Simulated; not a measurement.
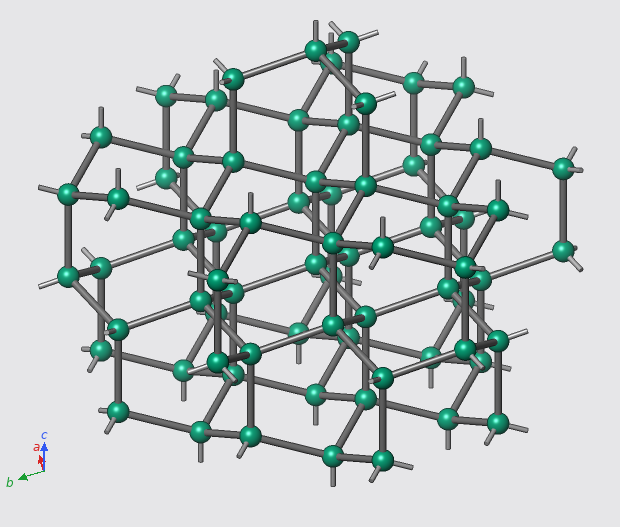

The picture shows a finite piece of the underlying net of a crystal structure, nodes on the atoms' positions. Nodes are coloured by topological kind. Edges to nodes outside the piece are drawn as stubs.

What net is this?

A uninodal 4-connected, three-periodic net. It is the lon net, known from lonsdaleite, wurtzite and tridymite.

Give point symbol and coordination sequence.

6^6, sequence 4, 12, 25, 44.

Where the net comes from. ZnSe (space group P6_3mc, No. 186). Coordinates: a calculation's input that goes back to an entry of the Crystallography Open Database (an earlier step may have relaxed or displaced it). Bonds are taken as Se–Zn below 2.8 Å. The graph is simplified in the usual way: terminal and isolated atoms are pruned, two-connected atoms become edges. Zn and Se are 4-connected nodes.

Run time: the PBE single point behind this (16 atoms in its input) took 6 s of wall time on 4 threads (processor not recorded). The program was a development build.
